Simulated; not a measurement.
**Two runs on AlN**

System: AlN (Cm, 8 atoms in the cell).
Method of run A: DFT LDA, scalar-relativistic, plane waves, PAW, no spin polarisation.

The structure derives from an entry of the Crystallography Open Database. Text and figures count atoms from 1; the logs count them from 0 in places.

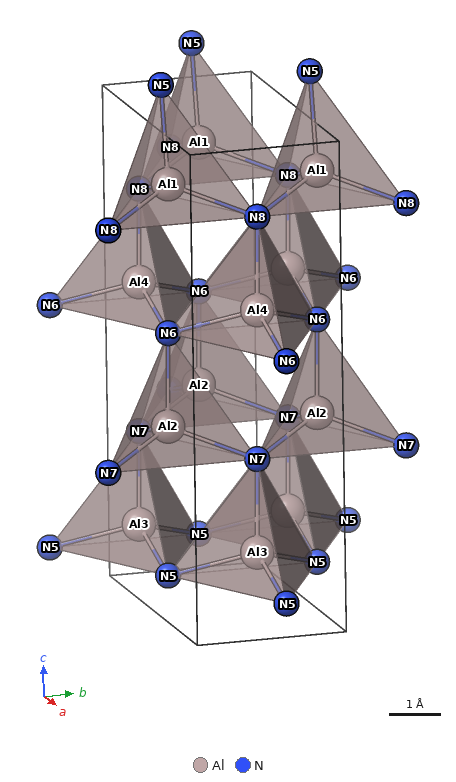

**Figure 1.** The input geometry (polyhedral view of the cell 2 times as large as that of the calculation, set on its symmetry axes, seen slightly off an axis; polyhedra are completed across the faces of the cell; atoms are numbered from 1 in the order of the input). An atom can appear more than once, as a periodic image.

## The input, run A
```yaml
crystal:
  lattice:
    - [-3.1110021516, 0.0, 0.0]
    - [-1.5555010758, -2.6942068945, 0.0]
    - [-0.3887197188, -0.2244274343, 9.956]
  atoms:
    - { symbol: Al, position: [0.2580509583, 0.2580509583, 0.90375] }
    - { symbol: Al, position: [0.2997009583, 0.2997009583, 0.40375] }
    - { symbol: Al, position: [0.6538592917, 0.6538592917, 0.15375] }
    - { symbol: Al, position: [0.6122092917, 0.6122092917, 0.65375] }
    - { symbol: "N", position: [0.3253157083, 0.3253157083, 0.09625] }
    - { symbol: "N", position: [0.2836657083, 0.2836657083, 0.59625] }
    - { symbol: "N", position: [0.6378240417, 0.6378240417, 0.34625] }
    - { symbol: "N", position: [0.5961740417, 0.5961740417, 0.84625] }
basis:
  ecutwfc: 420
kpoints:
  mp_grid: { grid: [8, 8, 3] }
hamiltonian:
  xc: lda
scf:
  occupations: { method: gaussian, width: 0.05 }
output:
  forces: true
  stress: true
  eigenvalues: true
```

Launched with:
```bash
dft run input.yaml --threads 2 --pin off --max-ram 5120MiB --backend cpu --events-out ev --progress --plain --runs-dir out
```

Hardware: 2 threads of Intel Xeon @ 2.50GHz (Skylake/Cascade Lake), 32 GiB of memory available, shared host.

## Output, shortened to warnings, some set-up lines, iterations and results (run A)
```
Basis set: ecut = 420 eV, 1629 PW (Γ)
Symmetry: 2 space group operations
k-points: 57 of 192 (time reversal used)
Initial density: superposition of atomic densities (neutral atoms: chi_scale 0, normalization atom), corrected by the library's trained network
[...]
SCF iter   1: F=—  HF=-3559.178983 eV  |F-HF|=—  |Δ(HF+E_count)|=         —  Δρ=9.30e-3  dr2=8.35e-2  ethr=1.77e-3  ⟨swp⟩=6.6  Hψ=7734  notcnv=0  defer=5
SCF iter   2: F=—  HF=-3559.154046 eV  |F-HF|=—  |Δ(HF+E_count)|=   2.49e-2  Δρ=2.51e-3  dr2=3.11e-3  ethr=2.61e-4  ⟨swp⟩=3.0  Hψ=2865  notcnv=0  defer=200
SCF iter   3: F=—  HF=-3559.152904 eV  |F-HF|=—  |Δ(HF+E_count)|=   1.14e-3  Δρ=8.38e-4  dr2=2.73e-4  ethr=9.71e-6  ⟨swp⟩=1.9  Hψ=1872  notcnv=0  defer=143
SCF iter   4: F=—  HF=-3559.152791 eV  |F-HF|=—  |Δ(HF+E_count)|=   1.13e-4  Δρ=6.06e-5  dr2=4.33e-6  ethr=8.54e-7  ⟨swp⟩=2.0  Hψ=2023  notcnv=0  defer=143
SCF iter   5: F=—  HF=-3559.152791 eV  |F-HF|=—  |Δ(HF+E_count)|=   1.46e-7  Δρ=1.82e-5  dr2=2.17e-7  ethr=1.35e-8  ⟨swp⟩=2.0  Hψ=1861  notcnv=0  defer=143
SCF iter   6: F=-3559.152791 eV  HF=-3559.152791 eV  |F-HF|=2.07e-9  |Δ(HF+E_count)|=   4.67e-8  Δρ=3.84e-6  dr2=7.07e-9  ethr=3.13e-10  ⟨swp⟩=8.7  Hψ=5499  notcnv=0
SCF 1 converged in 6 iterations: F = -3559.152791 eV  dr2 = 7.07e-9
SCF converged after 6 iterations
Free energy (F): -3559.152791 eV
Harris-Foulkes:  -3559.152791 eV  (|F-HF|=2.07e-9)
Internal energy: -3559.152791 eV  (E = F + TS)
E sigma→0 (E₀):  -3559.152791 eV
Fermi energy:    9.067472 eV
--- Per-component energies (eV) ---
  E_band       = 53.735529
  E_kinetic    = 634.763100
  E_local      = -896.183350  (includes V_loc(G=0)·N_el)
  E_nonlocal   = 229.604762
  E_hartree    = 306.921886
  E_xc         = -402.069954
  E_vxc        = -429.970757  (∫ρ·V_xc dr)
  E_paw        = -2247.663179  (= ΣΔE_a)
  E_vpaw       = -98.322807  (= ΣTr[D̂ρ^β])
  E_aug_tail   = 0.000364  (compensation charges beyond the density's cutoff)
  E_ewald      = -1185.069463
  E_core_change = 0.543042  (= ΣΔE_core)
  E_smearing   = -0.000000  (= −TS)
  E_closure    = -0.000000  (closes the sum)
  Σ components = -3559.152791   (vs F -3559.152791, Δ=0.00e0)
--- Forces (eV/Å), atoms counted from 1 ---
  atom   1  Al    -0.63129802    -0.36448008     0.31147030
  atom   2  Al     0.01055311     0.00609284     0.15304045
  atom   3  Al     0.07136297     0.04120143     0.38520708
  atom   4  Al    -0.04242281    -0.02449282     0.13927609
  atom   5  N      0.82021840     0.47355332    -0.37187486
  atom   6  N     -0.00427761    -0.00246968    -0.16376017
  atom   7  N      0.03146035     0.01816364    -0.15630917
  atom   8  N     -0.25559086    -0.14756545    -0.29705643
  max |Σ_I F_I| component: 6.70e-6 eV/Å
--- Stress (GPa, compression-positive) ---
       -4.627251      -0.084559       4.227971
       -0.084559      -4.529610       2.441020
        4.227971       2.441020      -4.773724
  P = ⅓ Tr σ = -4.6435 GPa (-46.435 kbar)
```

Run B used a changed input.

## The two runs side by side

```tsv
quantity	run A	run B
outcome	converged	converged
free energy per atom (eV)	−444.8941	−444.8941
gap on the mesh (eV)	3.91	4.34
pressure (GPa)	−4.64	−4.65
largest force (eV/Å)	1.017	1.018
SCF iterations	6	6
irreducible k-points	57	56
plane waves at Γ	1629	1629
wall time (shared host)	4.7 s	5.6 s
```

What was changed in the input?

The change (lines with − go, lines with + come):
```diff
-  mp_grid: { grid: [8, 8, 3] }
+  mp_grid: { grid: [8, 8, 3], shift: [0.5, 0.5, 0.5] }
```

The free energy of run B is 0.02 meV per atom lower, which measures how much it depends on this numerical setting. The gap on the mesh goes from 3.91 to 4.34 eV. The number of SCF iterations is the same. The irreducible k-points go from 57 to 56.

## Output, shortened to warnings, some set-up lines, iterations and results (run B)
```
Basis set: ecut = 420 eV, 1629 PW (Γ)
Symmetry: 2 space group operations
k-points: 56 of 192 (time reversal used)
Initial density: superposition of atomic densities (neutral atoms: chi_scale 0, normalization atom), corrected by the library's trained network
[...]
SCF iter   1: F=—  HF=-3559.179130 eV  |F-HF|=—  |Δ(HF+E_count)|=         —  Δρ=9.31e-3  dr2=8.36e-2  ethr=1.77e-3  ⟨swp⟩=6.6  Hψ=7604  notcnv=0  defer=9
SCF iter   2: F=—  HF=-3559.154190 eV  |F-HF|=—  |Δ(HF+E_count)|=   2.49e-2  Δρ=2.51e-3  dr2=3.10e-3  ethr=2.61e-4  ⟨swp⟩=3.0  Hψ=2812  notcnv=0  defer=201
SCF iter   3: F=—  HF=-3559.153051 eV  |F-HF|=—  |Δ(HF+E_count)|=   1.14e-3  Δρ=8.39e-4  dr2=2.74e-4  ethr=9.68e-6  ⟨swp⟩=1.9  Hψ=1800  notcnv=0  defer=145
SCF iter   4: F=—  HF=-3559.152939 eV  |F-HF|=—  |Δ(HF+E_count)|=   1.13e-4  Δρ=5.83e-5  dr2=3.92e-6  ethr=8.57e-7  ⟨swp⟩=2.0  Hψ=1984  notcnv=0  defer=145
SCF iter   5: F=—  HF=-3559.152938 eV  |F-HF|=—  |Δ(HF+E_count)|=   7.06e-7  Δρ=1.80e-5  dr2=2.21e-7  ethr=1.22e-8  ⟨swp⟩=2.0  Hψ=1813  notcnv=0  defer=145
SCF iter   6: F=-3559.152938 eV  HF=-3559.152938 eV  |F-HF|=2.15e-9  |Δ(HF+E_count)|=   4.96e-8  Δρ=3.93e-6  dr2=7.33e-9  ethr=3.13e-10  ⟨swp⟩=8.8  Hψ=5439  notcnv=0
SCF 1 converged in 6 iterations: F = -3559.152938 eV  dr2 = 7.33e-9
SCF converged after 6 iterations
Free energy (F): -3559.152938 eV
Harris-Foulkes:  -3559.152938 eV  (|F-HF|=2.15e-9)
Internal energy: -3559.152938 eV  (E = F + TS)
E sigma→0 (E₀):  -3559.152938 eV
Fermi energy:    9.207057 eV
--- Per-component energies (eV) ---
  E_band       = 53.733141
  E_kinetic    = 634.761881
  E_local      = -896.180360  (includes V_loc(G=0)·N_el)
  E_nonlocal   = 229.604793
  E_hartree    = 306.919641
  E_xc         = -402.070191
  E_vxc        = -429.971021  (∫ρ·V_xc dr)
  E_paw        = -2247.662645  (= ΣΔE_a)
  E_vpaw       = -98.322245  (= ΣTr[D̂ρ^β])
  E_aug_tail   = 0.000364  (compensation charges beyond the density's cutoff)
  E_ewald      = -1185.069463
  E_core_change = 0.543042  (= ΣΔE_core)
  E_smearing   = -0.000000  (= −TS)
  E_closure    = -0.000000  (closes the sum)
  Σ components = -3559.152938   (vs F -3559.152938, Δ=0.00e0)
--- Forces (eV/Å), atoms counted from 1 ---
  atom   1  Al    -0.63116777    -0.36440488     0.31159154
  atom   2  Al     0.01060200     0.00612107     0.15320725
  atom   3  Al     0.07127512     0.04115071     0.38535546
  atom   4  Al    -0.04246957    -0.02451982     0.13942524
  atom   5  N      0.82029349     0.47359667    -0.37198519
  atom   6  N     -0.00420170    -0.00242585    -0.16389221
  atom   7  N      0.03138274     0.01811883    -0.15647327
  atom   8  N     -0.25570684    -0.14763241    -0.29723534
  max |Σ_I F_I| component: 7.46e-6 eV/Å
--- Stress (GPa, compression-positive) ---
       -4.632608      -0.086504       4.227634
       -0.086504      -4.532722       2.440826
        4.227634       2.440825      -4.772005
  P = ⅓ Tr σ = -4.6458 GPa (-46.458 kbar)
```
